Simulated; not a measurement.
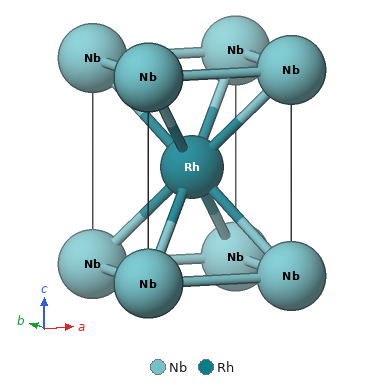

System: NbRh, space group P4/mmm (No. 123). The picture shows the conventional cell.

Starting cell:
```yaml
crystal:
  lattice:
    - [2.82744, 0.00000, 0.00000]
    - [0.00000, 2.82744, 0.00000]
    - [0.00000, 0.00000, 3.83415]
  atoms:
    - { symbol: Nb, position: [0.00000, 0.00000, 0.00000] }
    - { symbol: Rh, position: [0.50000, 0.50000, 0.50000] }
```

Calculation: third-order Birch-Murnaghan fit to density functional energies at scaled volumes of the given relaxed cell, shape and atoms relaxed at each volume (as far as symmetry leaves them free); energies count from the fitted minimum; plane waves with PAW datasets, Γ-centred k mesh. Level: PBEsol, no spin polarisation.

| setting | value |
| --- | --- |
| wave cutoff | 420 eV |
| k mesh | 14×14×12 |
| occupations | Gaussian |
| smearing width | 0.1 eV |

What does the calculation give for the energy above the minimum and pressure against volume? The volume takes the values 13.487, 13.947, 14.406, 14.866, 15.326, 15.786, 16.245, 16.859 Å³/atom.

A third-order Birch–Murnaghan fit gives V0 = 15.32 Å³/atom, B0 = 241 GPa and B′ = 4.4. The energy above the minimum is 208.6 meV/atom at volume 13.487 Å³/atom and 97.7 meV/atom at 16.859 Å³/atom; the lowest computed point is at volume 15.326 Å³/atom (0.0 meV/atom), in a single well. The pressure falls from 40.86 GPa at volume 13.487 Å³/atom to −18.68 GPa at 16.859 Å³/atom, and changes sign near 15.33 Å³/atom. The solid is metallic at every point.

```json
{"volume (Å³/atom)": "13.487", "energy above the minimum (meV/atom)": "208.6", "pressure (GPa)": "40.86"}
{"volume (Å³/atom)": "13.947", "energy above the minimum (meV/atom)": "110.3", "pressure (GPa)": "28.02"}
{"volume (Å³/atom)": "14.406", "energy above the minimum (meV/atom)": "46.1", "pressure (GPa)": "17.12"}
{"volume (Å³/atom)": "14.866", "energy above the minimum (meV/atom)": "10.8", "pressure (GPa)": "7.86"}
{"volume (Å³/atom)": "15.326", "energy above the minimum (meV/atom)": "0.0", "pressure (GPa)": "-0.01"}
{"volume (Å³/atom)": "15.786", "energy above the minimum (meV/atom)": "10.0", "pressure (GPa)": "-6.70"}
{"volume (Å³/atom)": "16.245", "energy above the minimum (meV/atom)": "37.7", "pressure (GPa)": "-12.40"}
{"volume (Å³/atom)": "16.859", "energy above the minimum (meV/atom)": "97.7", "pressure (GPa)": "-18.68"}
```

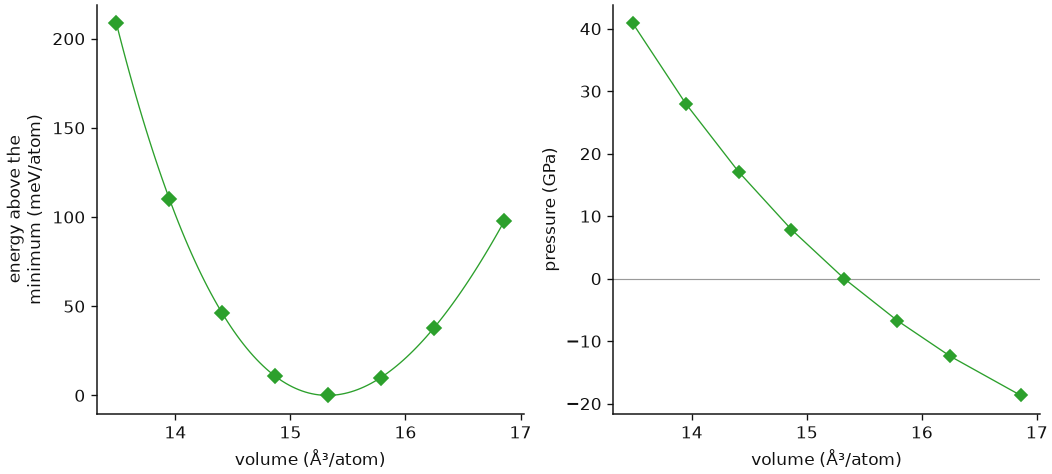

Wall times with 2 atoms in the input, where recorded: PBEsol fixed-volume relaxation (7 runs), 32 to 39 s each; PBEsol cell relaxation, 46 s. They ran on one thread of Arm Neoverse V1. Launch command of the longest: `dft run input.yaml --threads 1 --pin off --max-ram 3072MiB --backend cpu --events-out ev --progress --plain --runs-dir out`. This isn't a like-for-like benchmark. The hosts were shared, so the times are rough. The program was a development build.
